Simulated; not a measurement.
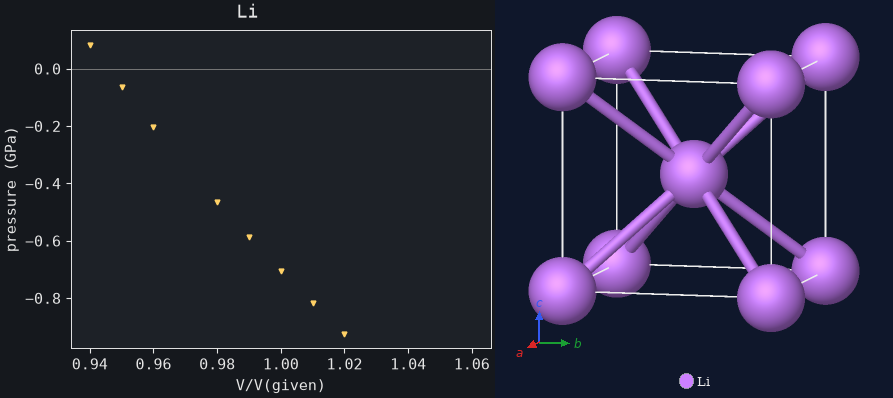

The picture above shows the pressure against V/V(given) for Li, space group Im-3m (No. 229). The conventional cell is drawn beside the plot.

Cell as given: a = 3.031 Å, b = 3.031 Å, c = 3.031 Å, α = 109.47°, β = 109.47°, γ = 109.47°; 1 atom.

Computed with an electronic-structure code: periodic Kohn-Sham DFT of a crystal at fixed atoms, scaled to the stated factor times the given cell; pressure positive in compression. Level: PBE.

- method: all-electron PAW
- relativity: scalar
- k mesh: 15×15×15
- occupations: Fermi–Dirac
- smearing width: 0.08 eV
- nucleus: Gaussian

V(given) is 21.44 Å³/atom.

The points at V/V(given) 1.04, 1.05 and 1.06 are left out of the plot. What values does the calculation give there?

```csv
V/V(given),pressure (GPa)
1.04,-1.124
1.05,-1.217
1.06,-1.307
```

Time and hardware: 11 timed runs behind this needed 1.1 to 1.7 s of wall time each (median 1.1 s), on one thread of Intel Xeon Platinum 8488C (Sapphire Rapids). The hosts were shared, and the program was a development build.
